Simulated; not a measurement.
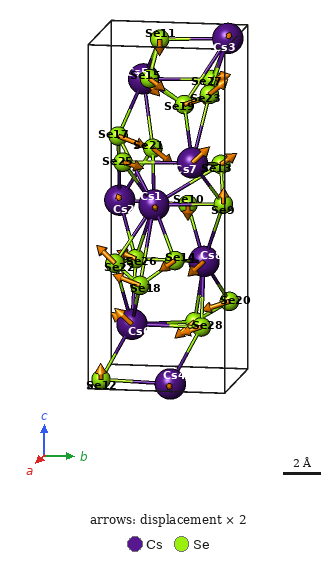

A relaxation of solid Cs$_{2}$Se$_{5}$ (built on the database_19 type). The starting structure is drawn; orange arrows show the displacements (the part carried along by the change of the cell is left out), 2 times their true length.

Style: ball-and-stick. Shown: the cell of the calculation, slightly off an axis.

Case: structure listed in a database for this formula (P2_12_12_1, No. 19).

Level of theory: DFT PBE, scalar-relativistic, plane waves, PAW.

Input file:
```yaml
crystal:
  lattice:
    - [7.20806419, 0.0, 0.0]
    - [0.0, 7.5494162, 0.0]
    - [0.0, 0.0, 19.05949444]
  atoms:
    - { symbol: Cs, position: [0.61936331, 0.41798516, 0.51307206] }
    - { symbol: Cs, position: [0.11936331, 0.08201484, 0.48692794] }
    - { symbol: Cs, position: [0.38063669, 0.91798516, 0.98692794] }
    - { symbol: Cs, position: [0.88063669, 0.58201484, 0.01307206] }
    - { symbol: Cs, position: [0.08047376, 0.25002519, 0.83899431] }
    - { symbol: Cs, position: [0.58047376, 0.24997481, 0.16100569] }
    - { symbol: Cs, position: [0.91952624, 0.75002519, 0.66100569] }
    - { symbol: Cs, position: [0.41952624, 0.74997481, 0.33899431] }
    - { symbol: Se, position: [0.59970865, 0.92241194, 0.52080419] }
    - { symbol: Se, position: [0.09970865, 0.57758806, 0.47919581] }
    - { symbol: Se, position: [0.40029135, 0.42241194, 0.97919581] }
    - { symbol: Se, position: [0.90029135, 0.07758806, 0.02080419] }
    - { symbol: Se, position: [0.43232643, 0.87580835, 0.62374666] }
    - { symbol: Se, position: [0.93232643, 0.62419165, 0.37625334] }
    - { symbol: Se, position: [0.56767357, 0.37580835, 0.87625334] }
    - { symbol: Se, position: [0.06767357, 0.12419165, 0.12374666] }
    - { symbol: Se, position: [0.45572639, 0.12769921, 0.69776223] }
    - { symbol: Se, position: [0.95572639, 0.37230079, 0.30223777] }
    - { symbol: Se, position: [0.54427361, 0.62769921, 0.80223777] }
    - { symbol: Se, position: [0.04427361, 0.87230079, 0.19776223] }
    - { symbol: Se, position: [0.25057905, 0.34638908, 0.65080441] }
    - { symbol: Se, position: [0.75057905, 0.15361092, 0.34919559] }
    - { symbol: Se, position: [0.74942095, 0.84638908, 0.84919559] }
    - { symbol: Se, position: [0.24942095, 0.65361092, 0.15080441] }
    - { symbol: Se, position: [0.94448959, 0.24616292, 0.6579421] }
    - { symbol: Se, position: [0.44448959, 0.25383708, 0.3420579] }
    - { symbol: Se, position: [0.05551041, 0.74616292, 0.8420579] }
    - { symbol: Se, position: [0.55551041, 0.75383708, 0.1579421] }
basis:
  ecutwfc: 420
kpoints:
  mp_grid: { grid: [4, 4, 2] }
hamiltonian:
  xc: pbe
scf:
  occupations: { method: gaussian, width: 0.02 }
output:
  forces: true
  stress: true
  eigenvalues: true
relax:
  adjacent_minimum: "off"
  f_tol: 0.01
  max_steps: 80
  cell: { stress_tol: 0.05 }
```

Run as
```bash
dft run input.yaml --threads 4 --pin off --max-ram 10240MiB --backend cpu --events-out ev --progress --plain --runs-dir out
```

Question: What happened in the run?

Answer: The energy falls by 8.5 meV per atom in 14 accepted moves (17 points after the start). Largest force component: 0.24 eV/Å at the start, 0.0044 eV/Å at the end. Pressure: 0.92 GPa at the start and 0.00 GPa at the end. The line search rejected the trial steps at points 7, 11 of the run, counted from 0. At 1 point the geometry stayed and the basis and grid were re-selected for the new cell (energy shift of 0.1 meV per atom at most each time). The largest moves relative to the cell, 0.83 Å, are those of Se17, Se18, Se19 and Se20. Se20 goes in a general direction near −b. Largest moves by element: Se 0.83 Å, Cs 0.67 Å. The volume changes by +8.6 %, with a 7.208 → 7.198 Å (−0.1 %), b 7.549 → 7.443 Å (−1.4 %), c 19.059 → 21.028 Å (+10.3 %). Some distances before and after: Cs5–Se12 3.923 → 5.251 Å, Cs1–Se13 4.268 → 4.933 Å, Cs5–Se21 3.860 → 4.163 Å, Cs1–Se26 3.708 → 3.980 Å. Near contacts open: Cs5–Se12 (3.92 → 5.25 Å), Cs6–Se11 (3.92 → 5.25 Å), Cs7–Se10 (3.92 → 5.25 Å), Cs8–Se9 (3.92 → 5.25 Å). Bond angles that change, for instance: Cs6–Se24–Se20 154.9° → 132.9°, Cs2–Se10–Se14 84.3° → 104.9°, Cs2–Se10–Cs2 173.8° → 154.3°. The space group stays P2_12_12_1 (No. 19). The run took 44 min on 4 threads of Intel(R) Xeon(R) Platinum 8488C (Sapphire Rapids) (shared host), peak memory 6.4 GiB.
